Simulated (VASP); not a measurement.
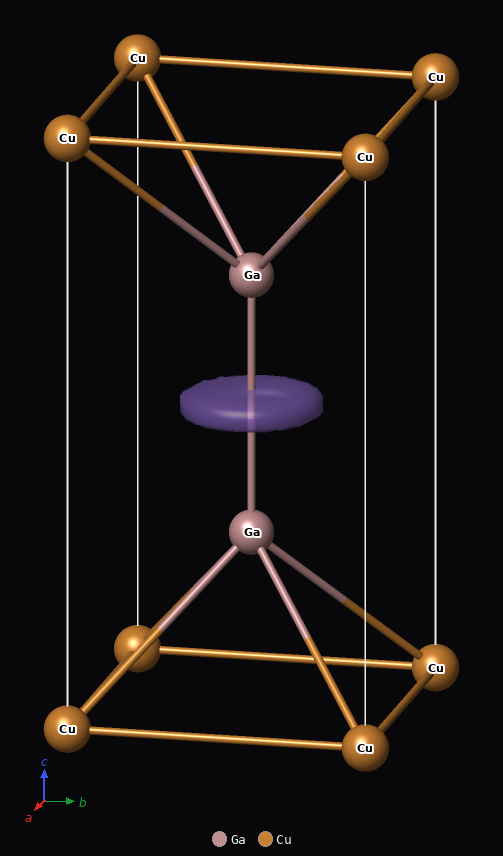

Figure. Ga₂Cu. Isosurface of the electron localisation function at 0.55 (purple), seen slightly off an axis. Core shells and regions of very low density are left out. Sticks mark near contacts.

Space group P4mm; changed on purpose from its base cell (strained and moved within a subgroup); not relaxed (largest force 0.3 eV/Å); computed pressure about −10 GPa in this cell.

These are results of Kohn-Sham DFT of a periodic cell, PBEsol, VASP PAW PBE potentials, recommended (VASP), not measurements.

In a PAW calculation such maps are meaningful between the atoms, not at the nuclei.

Input

```
PREC     = Accurate       # precision mode
ENCUT    = 520            # plane-wave cutoff, eV
EDIFF    = 1E-7           # SCF threshold, eV
ISMEAR   = 0              # smearing method
SIGMA    = 0.1            # smearing width, eV
LREAL    = False          # projectors in reciprocal space
LASPH    = True           # aspherical terms in the spheres
NELM     = 100            # most SCF steps
ALGO     = Fast           # electronic algorithm
ISIF     = 2              # what is computed and relaxed
LWAVE    = False          # write WAVECAR
LCHARG   = True           # write CHGCAR
GGA      = PS             # functional
LELF     = True           # ELF
LVHAR    = True         
NBANDS   = 26             # bands
```

Command:

```sh
cat potpaw_PBE.64/Ga_d/POTCAR potpaw_PBE.64/Cu/POTCAR > POTCAR
mpirun -np 1 vasp_std > vasp.out
```

Below, planes, directions and counts refer to the standardised cell (a = 2.97 Å, b = 2.97 Å, c = 5.95 Å, α = 90.00°, β = 90.00°, γ = 90.00°).

> Identify the bonds, lone pairs and shells in this picture.

At this value the surface marks out one region between bonded Ga–Ga atoms (shared pairs), counted in one cell of 3 atoms. Regions shared between cells count once. Profiles from the grid: Ga–Ga (2.59 Å): the ELF peaks at about 0.65 between the atoms. Ga–Cu (2.68 Å): the ELF is about 0.35 at the midpoint.

Timing: the PBEsol single point behind this (3 atoms in its input) took 66 s on one MPI rank of Intel Xeon 6975P-C (Granite Rapids). The host was shared with other jobs, which can slow a run.
